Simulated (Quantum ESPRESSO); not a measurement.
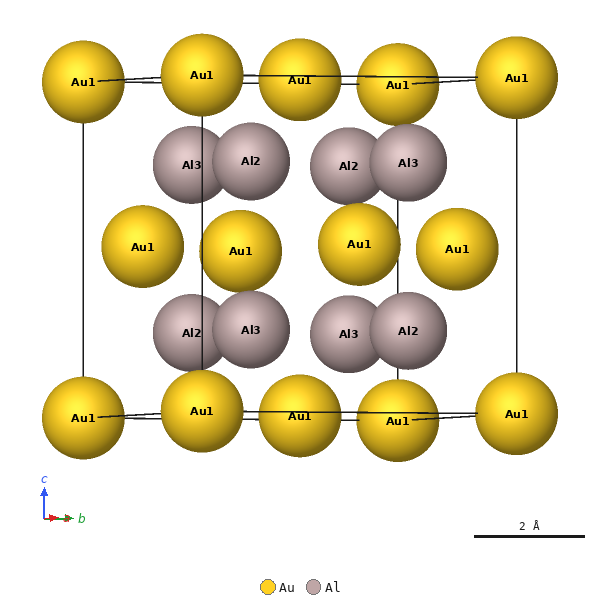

The structure as given in the input (spheres-only view of the cell 4 times as large as that of the calculation, set on its symmetry axes, seen at an oblique angle; atoms are numbered from 1 in the order of the input). An atom can appear more than once, as a periodic image.

**Run report: Al$_{2}$Au, density-of-states run (part 1 of 4)**

Al$_{2}$Au (Fm-3m, 3 atoms in the cell), computed with Kohn-Sham DFT of a periodic cell, revPBE, SG15 PBE 1.2, no spin polarisation (Quantum ESPRESSO 7.5).

The structure derives from an entry of the Crystallography Open Database. The geometry was changed: volume scaled by 1.08.

Output
```
This program is part of the open-source Quantum ESPRESSO suite
     for quantum simulation of materials; please cite
         "P. Giannozzi et al., J. Phys.:Condens. Matter 21 395502 (2009);
         "P. Giannozzi et al., J. Phys.:Condens. Matter 29 465901 (2017);
         "P. Giannozzi et al., J. Chem. Phys. 152 154105 (2020);
          URL
     in publications or presentations arising from this work. More details at

     IMPORTANT: XC functional enforced from input :
     Exchange-correlation= REVPBE
                           (   1   4   4   4   0   0   0)
     Any further DFT definition will be discarded
     Please, verify this is what you really want

     G-vector sticks info
     --------------------
     sticks:   dense  smooth     PW     G-vecs:    dense   smooth      PW
     Sum        1393    1393    421                34621    34621    5521

     Using Slab Decomposition

     bravais-lattice index     =            2
     lattice parameter (alat)  =      11.6330  a.u.
     unit-cell volume          =     393.5629 (a.u.)^3
     number of atoms/cell      =            3
     number of atomic types    =            2
     number of electrons       =        41.00
     number of Kohn-Sham states=           29
     kinetic-energy cutoff     =      75.0000  Ry
     charge density cutoff     =     300.0000  Ry
     scf convergence threshold =      6.0E-10
     mixing beta               =       0.5000
     number of iterations used =            8  plain     mixing
     Exchange-correlation= REVPBE
                           (   1   4   4   4   0   0   0)

     celldm(1)=  11.632990  celldm(2)=   0.000000  celldm(3)=   0.000000
     celldm(4)=   0.000000  celldm(5)=   0.000000  celldm(6)=   0.000000

     crystal axes: (cart. coord. in units of alat)
               a(1) = (  -0.500000   0.000000   0.500000 )
               a(2) = (   0.000000   0.500000   0.500000 )
               a(3) = (  -0.500000   0.500000   0.000000 )

     reciprocal axes: (cart. coord. in units 2 pi/alat)
               b(1) = ( -1.000000 -1.000000  1.000000 )
               b(2) = (  1.000000  1.000000  1.000000 )
               b(3) = ( -1.000000  1.000000 -1.000000 )

     PseudoPot. # 1 for Au read from file:
     Au_ONCV_PBE-1.2.upf
     Pseudo is Norm-conserving, Zval = 19.0
     Generated using ONCVPSP code by D. R. Hamann
     Using radial grid of  602 points,  8 beta functions with:
                l(1) =   0
                l(2) =   0
                l(3) =   1
                l(4) =   1
                l(5) =   2
                l(6) =   2
                l(7) =   3
                l(8) =   3

     PseudoPot. # 2 for Al read from file:
     Al_ONCV_PBE-1.2.upf
     Pseudo is Norm-conserving, Zval = 11.0
     Generated using ONCVPSP code by D. R. Hamann
     Using radial grid of  602 points,  4 beta functions with:
                l(1) =   0
                l(2) =   0
                l(3) =   1
                l(4) =   1

     atomic species   valence    mass     pseudopotential
     Au               19.00   196.96660     Au( 1.00)
     Al               11.00    26.98150     Al( 1.00)

     48 Sym. Ops., with inversion, found

                                    s                        frac. trans.

      isym =  1     identity

 cryst.   s( 1) = (     1          0          0      )
                  (     0          1          0      )
                  (     0          0          1      )

 cart.    s( 1) = (  1.0000000  0.0000000  0.0000000 )
                  (  0.0000000  1.0000000  0.0000000 )
                  (  0.0000000  0.0000000  1.0000000 )

      isym =  2     180 deg rotation - cart. axis [0,0,1]

 cryst.   s( 2) = (     0          1         -1      )
                  (     1          0         -1      )
                  (     0          0         -1      )

 cart.    s( 2) = ( -1.0000000  0.0000000  0.0000000 )
                  (  0.0000000 -1.0000000  0.0000000 )
                  (  0.0000000  0.0000000  1.0000000 )

      isym =  3     180 deg rotation - cart. axis [0,1,0]

 cryst.   s( 3) = (    -1          0          0      )
                  (    -1          0          1      )
                  (    -1          1          0      )

 cart.    s( 3) = ( -1.0000000  0.0000000  0.0000000 )
                  (  0.0000000  1.0000000  0.0000000 )
                  (  0.0000000  0.0000000 -1.0000000 )

      isym =  4     180 deg rotation - cart. axis [1,0,0]

 cryst.   s( 4) = (     0         -1          1      )
                  (     0         -1          0      )
                  (     1         -1          0      )

 cart.    s( 4) = (  1.0000000  0.0000000  0.0000000 )
                  (  0.0000000 -1.0000000  0.0000000 )
                  (  0.0000000  0.0000000 -1.0000000 )

      isym =  5     180 deg rotation - cart. axis [1,1,0]

 cryst.   s( 5) = (     0         -1          0      )
                  (    -1          0          0      )
                  (     0          0         -1      )

 cart.    s( 5) = (  0.0000000  1.0000000  0.0000000 )
                  (  1.0000000  0.0000000  0.0000000 )
                  (  0.0000000  0.0000000 -1.0000000 )

      isym =  6     180 deg rotation - cart. axis [1,-1,0]

 cryst.   s( 6) = (    -1          0          1      )
                  (     0         -1          1      )
                  (     0          0          1      )

 cart.    s( 6) = (  0.0000000 -1.0000000  0.0000000 )
                  ( -1.0000000  0.0000000  0.0000000 )
                  (  0.0000000  0.0000000 -1.0000000 )

      isym =  7      90 deg rotation - cart. axis [0,0,-1]

 cryst.   s( 7) = (     0          1          0      )
                  (     0          1         -1      )
                  (    -1          1          0      )

 cart.    s( 7) = (  0.0000000  1.0000000  0.0000000 )
                  ( -1.0000000  0.0000000  0.0000000 )
                  (  0.0000000  0.0000000  1.0000000 )

      isym =  8      90 deg rotation - cart. axis [0,0,1]

 cryst.   s( 8) = (     1          0         -1      )
                  (     1          0          0      )
                  (     1         -1          0      )

 cart.    s( 8) = (  0.0000000 -1.0000000  0.0000000 )
                  (  1.0000000  0.0000000  0.0000000 )
                  (  0.0000000  0.0000000  1.0000000 )

      isym =  9     180 deg rotation - cart. axis [1,0,1]

 cryst.   s( 9) = (    -1          0          0      )
                  (     0          0         -1      )
                  (     0         -1          0      )

 cart.    s( 9) = (  0.0000000  0.0000000  1.0000000 )
                  (  0.0000000 -1.0000000  0.0000000 )
                  (  1.0000000  0.0000000  0.0000000 )

      isym = 10     180 deg rotation - cart. axis [-1,0,1]

 cryst.   s(10) = (     1          0          0      )
                  (     1         -1          0      )
                  (     1          0         -1      )

 cart.    s(10) = (  0.0000000  0.0000000 -1.0000000 )
                  (  0.0000000 -1.0000000  0.0000000 )
                  ( -1.0000000  0.0000000  0.0000000 )

      isym = 11      90 deg rotation - cart. axis [0,1,0]

 cryst.   s(11) = (     0          1         -1      )
                  (    -1          1          0      )
                  (     0          1          0      )

 cart.    s(11) = (  0.0000000  0.0000000  1.0000000 )
                  (  0.0000000  1.0000000  0.0000000 )
                  ( -1.0000000  0.0000000  0.0000000 )

      isym = 12      90 deg rotation - cart. axis [0,-1,0]

 cryst.   s(12) = (     0         -1          1      )
                  (     0          0          1      )
                  (    -1          0          1      )

 cart.    s(12) = (  0.0000000  0.0000000 -1.0000000 )
                  (  0.0000000  1.0000000  0.0000000 )
                  (  1.0000000  0.0000000  0.0000000 )

      isym = 13     180 deg rotation - cart. axis [0,1,1]

 cryst.   s(13) = (    -1          1          0      )
                  (     0          1          0      )
                  (     0          1         -1      )

 cart.    s(13) = ( -1.0000000  0.0000000  0.0000000 )
                  (  0.0000000  0.0000000  1.0000000 )
                  (  0.0000000  1.0000000  0.0000000 )

      isym = 14     180 deg rotation - cart. axis [0,1,-1]

 cryst.   s(14) = (     0          0         -1      )
                  (     0         -1          0      )
                  (    -1          0          0      )

 cart.    s(14) = ( -1.0000000  0.0000000  0.0000000 )
                  (  0.0000000  0.0000000 -1.0000000 )
                  (  0.0000000 -1.0000000  0.0000000 )

      isym = 15      90 deg rotation - cart. axis [-1,0,0]

 cryst.   s(15) = (     0          0          1      )
                  (    -1          0          1      )
                  (     0         -1          1      )

 cart.    s(15) = (  1.0000000  0.0000000  0.0000000 )
                  (  0.0000000  0.0000000  1.0000000 )
                  (  0.0000000 -1.0000000  0.0000000 )

      isym = 16      90 deg rotation - cart. axis [1,0,0]

 cryst.   s(16) = (     1         -1          0      )
                  (     1          0         -1      )
                  (     1          0          0      )

 cart.    s(16) = (  1.0000000  0.0000000  0.0000000 )
                  (  0.0000000  0.0000000 -1.0000000 )
                  (  0.0000000  1.0000000  0.0000000 )

      isym = 17     120 deg rotation - cart. axis [-1,-1,-1]

 cryst.   s(17) = (    -1          0          1      )
                  (    -1          1          0      )
                  (    -1          0          0      )

 cart.    s(17) = (  0.0000000  1.0000000  0.0000000 )
                  (  0.0000000  0.0000000  1.0000000 )
                  (  1.0000000  0.0000000  0.0000000 )

      isym = 18     120 deg rotation - cart. axis [-1,1,1]

 cryst.   s(18) = (     0          1          0      )
                  (     0          0          1      )
                  (     1          0          0      )

 cart.    s(18) = (  0.0000000 -1.0000000  0.0000000 )
                  (  0.0000000  0.0000000  1.0000000 )
                  ( -1.0000000  0.0000000  0.0000000 )

      isym = 19     120 deg rotation - cart. axis [1,1,-1]

 cryst.   s(19) = (     1          0         -1      )
                  (     0          0         -1      )
                  (     0          1         -1      )

 cart.    s(19) = (  0.0000000  1.0000000  0.0000000 )
                  (  0.0000000  0.0000000 -1.0000000 )
                  ( -1.0000000  0.0000000  0.0000000 )

      isym = 20     120 deg rotation - cart. axis [1,-1,1]

 cryst.   s(20) = (     0         -1          0      )
                  (     1         -1          0      )
                  (     0         -1          1      )

 cart.    s(20) = (  0.0000000 -1.0000000  0.0000000 )
                  (  0.0000000  0.0000000 -1.0000000 )
                  (  1.0000000  0.0000000  0.0000000 )

      isym = 21     120 deg rotation - cart. axis [1,1,1]

 cryst.   s(21) = (     0          0         -1      )
                  (     0          1         -1      )
                  (     1          0         -1      )

 cart.    s(21) = (  0.0000000  0.0000000  1.0000000 )
                  (  1.0000000  0.0000000  0.0000000 )
                  (  0.0000000  1.0000000  0.0000000 )

      isym = 22     120 deg rotation - cart. axis [-1,1,-1]

 cryst.   s(22) = (    -1          1          0      )
                  (    -1          0          0      )
                  (    -1          0          1      )

 cart.    s(22) = (  0.0000000  0.0000000  1.0000000 )
                  ( -1.0000000  0.0000000  0.0000000 )
                  (  0.0000000 -1.0000000  0.0000000 )

      isym = 23     120 deg rotation - cart. axis [1,-1,-1]

 cryst.   s(23) = (     0          0          1      )
                  (     1          0          0      )
                  (     0          1          0      )

 cart.    s(23) = (  0.0000000  0.0000000 -1.0000000 )
                  ( -1.0000000  0.0000000  0.0000000 )
                  (  0.0000000  1.0000000  0.0000000 )

      isym = 24     120 deg rotation - cart. axis [-1,-1,1]

 cryst.   s(24) = (     1         -1          0      )
                  (     0         -1          1      )
                  (     0         -1          0      )

 cart.    s(24) = (  0.0000000  0.0000000 -1.0000000 )
                  (  1.0000000  0.0000000  0.0000000 )
                  (  0.0000000 -1.0000000  0.0000000 )

      isym = 25     inversion

 cryst.   s(25) = (    -1          0          0      )
                  (     0         -1          0      )
                  (     0          0         -1      )

 cart.    s(25) = ( -1.0000000  0.0000000  0.0000000 )
                  (  0.0000000 -1.0000000  0.0000000 )
                  (  0.0000000  0.0000000 -1.0000000 )

      isym = 26     inv. 180 deg rotation - cart. axis [0,0,1]

 cryst.   s(26) = (     0         -1          1      )
                  (    -1          0          1      )
                  (     0          0          1      )

 cart.    s(26) = (  1.0000000  0.0000000  0.0000000 )
                  (  0.0000000  1.0000000  0.0000000 )
                  (  0.0000000  0.0000000 -1.0000000 )

      isym = 27     inv. 180 deg rotation - cart. axis [0,1,0]

 cryst.   s(27) = (     1          0          0      )
                  (     1          0         -1      )
                  (     1         -1          0      )

 cart.    s(27) = (  1.0000000  0.0000000  0.0000000 )
                  (  0.0000000 -1.0000000  0.0000000 )
                  (  0.0000000  0.0000000  1.0000000 )

      isym = 28     inv. 180 deg rotation - cart. axis [1,0,0]

 cryst.   s(28) = (     0          1         -1      )
                  (     0          1          0      )
                  (    -1          1          0      )

 cart.    s(28) = ( -1.0000000  0.0000000  0.0000000 )
                  (  0.0000000  1.0000000  0.0000000 )
                  (  0.0000000  0.0000000  1.0000000 )

      isym = 29     inv. 180 deg rotation - cart. axis [1,1,0]

 cryst.   s(29) = (     0          1          0      )
                  (     1          0          0      )
                  (     0          0          1      )

 cart.    s(29) = (  0.0000000 -1.0000000  0.0000000 )
                  ( -1.0000000  0.0000000  0.0000000 )
                  (  0.0000000  0.0000000  1.0000000 )

      isym = 30     inv. 180 deg rotation - cart. axis [1,-1,0]

 cryst.   s(30) = (     1          0         -1      )
                  (     0          1         -1      )
                  (     0          0         -1      )

 cart.    s(30) = (  0.0000000  1.0000000  0.0000000 )
                  (  1.0000000  0.0000000  0.0000000 )
                  (  0.0000000  0.0000000  1.0000000 )

      isym = 31     inv.  90 deg rotation - cart. axis [0,0,-1]

 cryst.   s(31) = (     0         -1          0      )
                  (     0         -1          1      )
                  (     1         -1          0      )

 cart.    s(31) = (  0.0000000 -1.0000000  0.0000000 )
                  (  1.0000000  0.0000000  0.0000000 )
                  (  0.0000000  0.0000000 -1.0000000 )

      isym = 32     inv.  90 deg rotation - cart. axis [0,0,1]

 cryst.   s(32) = (    -1          0          1      )
                  (    -1          0          0      )
                  (    -1          1          0      )

 cart.    s(32) = (  0.0000000  1.0000000  0.0000000 )
                  ( -1.0000000  0.0000000  0.0000000 )
                  (  0.0000000  0.0000000 -1.0000000 )

      isym = 33     inv. 180 deg rotation - cart. axis [1,0,1]

 cryst.   s(33) = (     1          0          0      )
                  (     0          0          1      )
                  (     0          1          0      )
```

Run time: the Quantum ESPRESSO run behind this (3 atoms in its input) needed 2.3 min of wall time on one thread of AMD EPYC 7B13 (Zen 3). The host was shared with other jobs, which can slow a run.
